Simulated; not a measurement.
**Cu$_{3}$Pt: densities and their changes**

Space group Pm-3m; the calculation finds a residual pressure of about −6 GPa at this fixed cell.

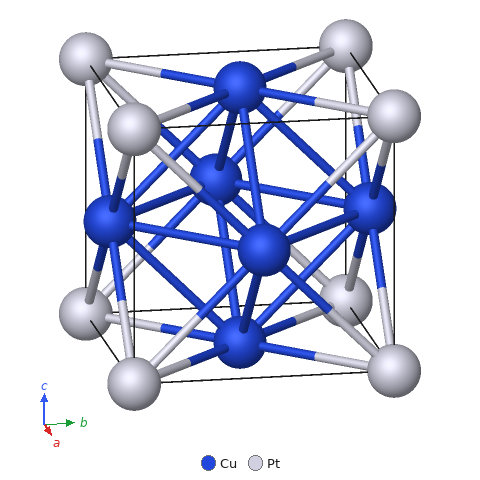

The conventional cell.

Input file:

```
crystal:
  lattice:
    - [3.71, 0.0, 0.0]
    - [0.0, 3.71, 0.0]
    - [0.0, 0.0, 3.71]
  atoms:
    - { symbol: Cu, position: [0.0, 0.5, 0.5] }
    - { symbol: Cu, position: [0.5, 0.0, 0.5] }
    - { symbol: Cu, position: [0.5, 0.5, 0.0] }
    - { symbol: Pt, position: [0.0, 0.0, 0.0] }
basis:
  ecutwfc: 420
  fft_grid_basis: typed
kpoints:
  mp_grid: { grid: [10, 10, 10] }
hamiltonian:
  xc: pbesol
  pseudopotentials: { kind: paw }
scf:
  occupations: { method: gaussian, width: 0.05 }
output:
  forces: true
  stress: true
  eigenvalues: true
  bader: true
  write_density: true
  volumetric_format: npy
  elf: true
```

Run with:

```sh
dft run input.yaml --threads 1 --pin off --max-ram 2560MiB --backend cpu --events-out ev --progress --plain --runs-dir out
```

The picture shows the conventional cell (a = 3.71 Å, b = 3.71 Å, c = 3.71 Å, α = 90.00°, β = 90.00°, γ = 90.00°).

Theory: DFT PBEsol, scalar-relativistic, plane waves, PAW.

Core electrons are frozen (PAW), so the maps are meaningful between the atoms, not at the nuclei.

Part 1: Bonding charge

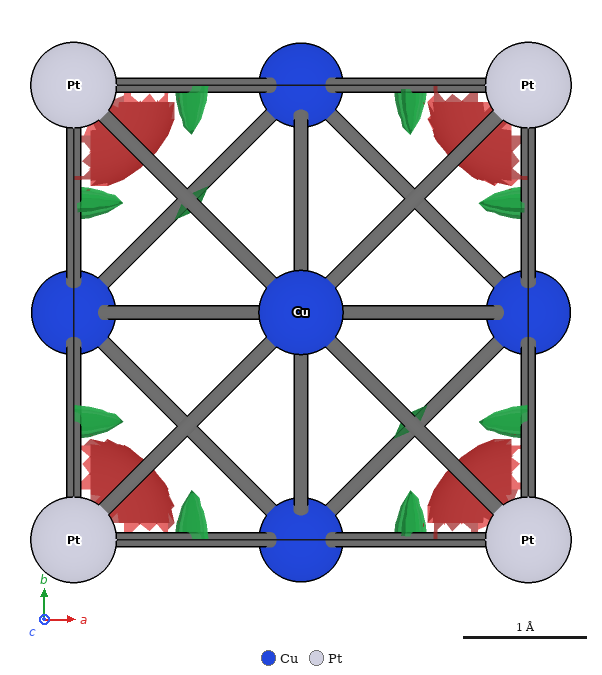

Deformation density (self-consistent density less superposed neutral spherical atoms): green surfaces at +0.05 and red ones at −0.05 e/Å³, in the conventional cell seen along the c axis (the regions close to the nuclei are left out). Cores are masked to 0.9 Å (Cu) and 0.9 Å (Pt).

Describe the bonding charge.

Answer. Cu–Cu (2.62 Å): Δρ is +0.03 e/Å³ at the midpoint. Cu–Pt (2.62 Å): Δρ is +0.05 e/Å³ at the midpoint. Over the whole cell, outside the masked cores, the largest gain, 0.05 e/Å³, lies 1.3 Å from a copper nucleus and 1.3 Å from a platinum one, and the largest loss lies at the edge of the masked core of Pt. The rearranged charge, half the integral of |Δρ|, is about 0.26 e an atom. Bader charges: Cu +0.20 and Pt −0.61 e. Among metals such charges hang on how the charge between the atoms is shared out.

Part 2: States by energy

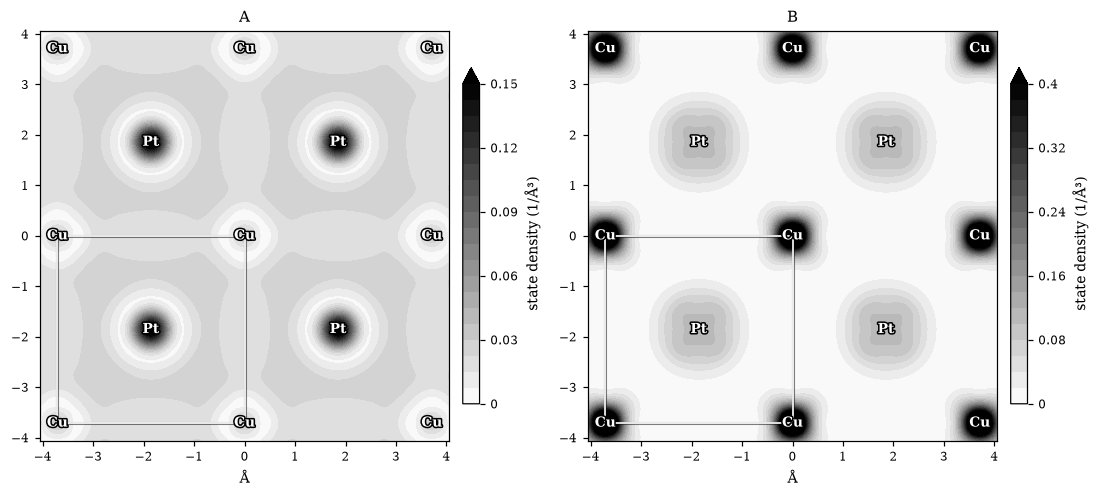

Cu$_{3}$Pt: densities of the states in two energy windows, on the (100) plane of the conventional cell.

Match the panels to the energy ranges (zero at the Fermi level): −9.2 to −6.1 eV and −0.25 to +0.25 eV.

Answer. Panel A: −9.2 to −6.1 eV, the lower third of the occupied valence band, mainly Cu 4s (60 %) and Pt 6s (30 %).
Panel B: −0.25 to +0.25 eV, the states at the Fermi level, mainly Cu 3d (45 %), Pt 5d (25 %) and Cu 4s (25 %).
The characters are Löwdin shares on a minimal set of atomic orbitals.

Part 3: Another level of theory

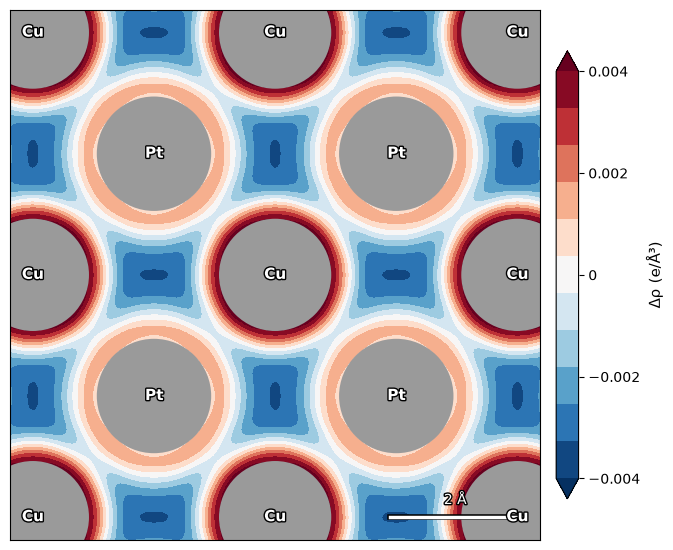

Cu$_{3}$Pt: difference of two self-consistent densities at the same geometry, ρ(LDA) − ρ(PBEsol), on the (010) plane of the conventional cell. Grey discs cover the cores, where the PAW densities can't be compared. Cores are masked to 0.9 Å (Cu) and 0.9 Å (Pt).

Both runs: unnamed code, scalar-relativistic, plane waves and PAW, same cutoff, k-points and PAW files (made with PBE).

What differs between the two levels of theory?

Answer. Against PBEsol, and outside the masked cores, the largest gain lies at the edge of the masked core of Cu, and the largest loss, 0.004 e/Å³, lies 1.9 Å from a copper nucleus.
Bader charges are Cu +0.20 and Pt −0.61 e with PBEsol and Cu +0.19 and Pt −0.57 e with LDA. Among metals such charges hang on how the charge between the atoms is shared out.
At this volume the pressure is −6 GPa with PBEsol and −12 GPa with LDA.

Part 4: Moving an atom

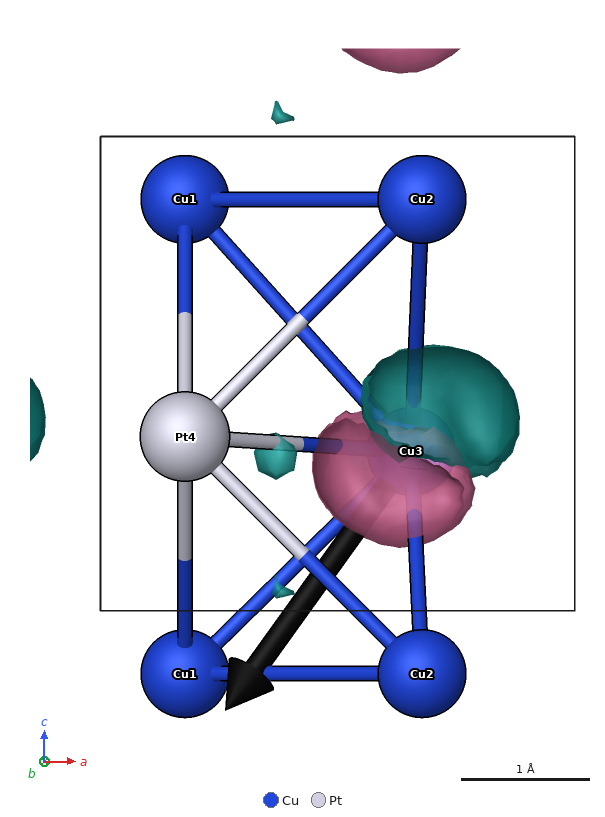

Cu3 was moved by 0.15 Å roughly along [−2 −1 −2] in the axes of the cell drawn (arrow, not to scale). Change of the density less the rigid motion of the neutral atom's own density: teal surfaces at +0.015 and pink ones at −0.015 e/Å³, in the cell of the calculation (origin moved) seen along the b axis.

How do the electrons respond beyond following the atom?

Answer. About 0.11 e is rearranged in the cell. Outside the cores the largest gain lies at the edge of the masked core of Cu, and the largest loss lies there too, on other sides.

What restoring force does the calculation give for this move?

Answer. The force on it changes by 0.87 eV/Å along the move, against it: a stiffness of about 5.8 eV/Å² for this sublattice shift.

Part 5: Change of volume

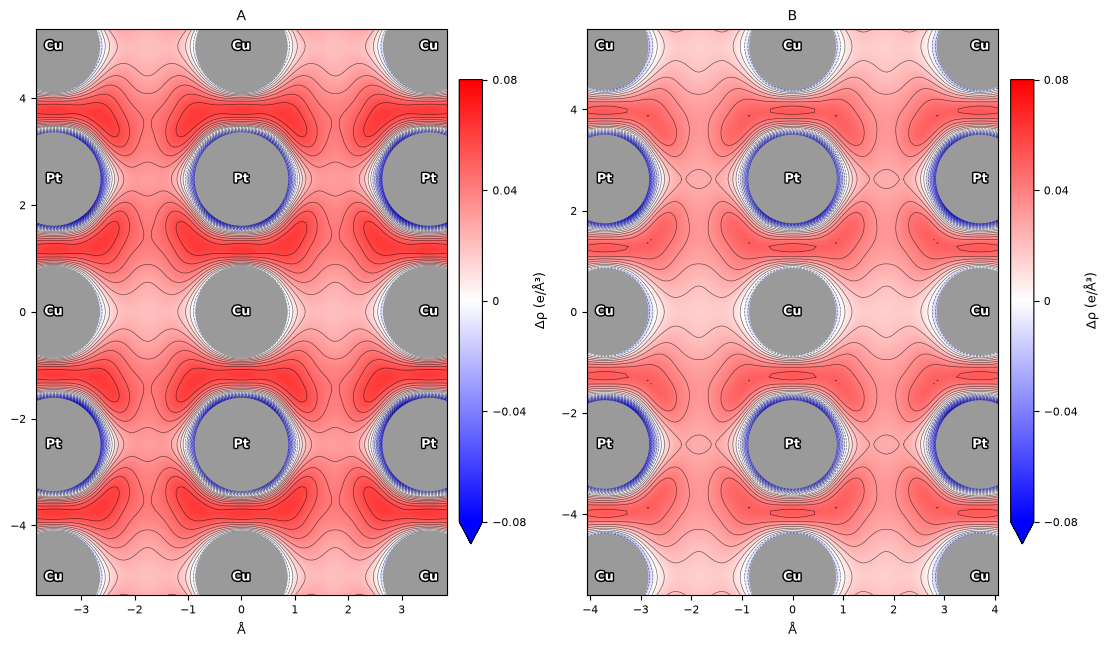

Cu$_{3}$Pt: deformation density on the (110) plane of the conventional cell at two volumes, with the same fractional coordinates and one colour scale. Grey discs cover the cores.

How do the two volumes compare, and how does the bonding charge respond?

Answer. B is the larger cell: A has 85 % of the volume of B. From B to A, Cu–Pt goes from 2.62 to 2.49 Å, and Δρ at its midpoint from +0.05 to +0.06 e/Å³. The pressure is −6 GPa in B and 35 GPa in A. The rearranged charge is 0.26 e an atom in B and 0.28 e in A.

Part 6: Putting it together

The two pressures give a mean stiffness −ΔP/Δln V of about 254 GPa over this range, with the atoms held at their fractional positions.

Cost: 5 timed runs behind this (inputs of 4 atoms) took 12 s to 4.4 min of wall time each (median 50 s), on one thread of Arm Neoverse N1. The hosts were shared, so the times are rough. The program was a development build.
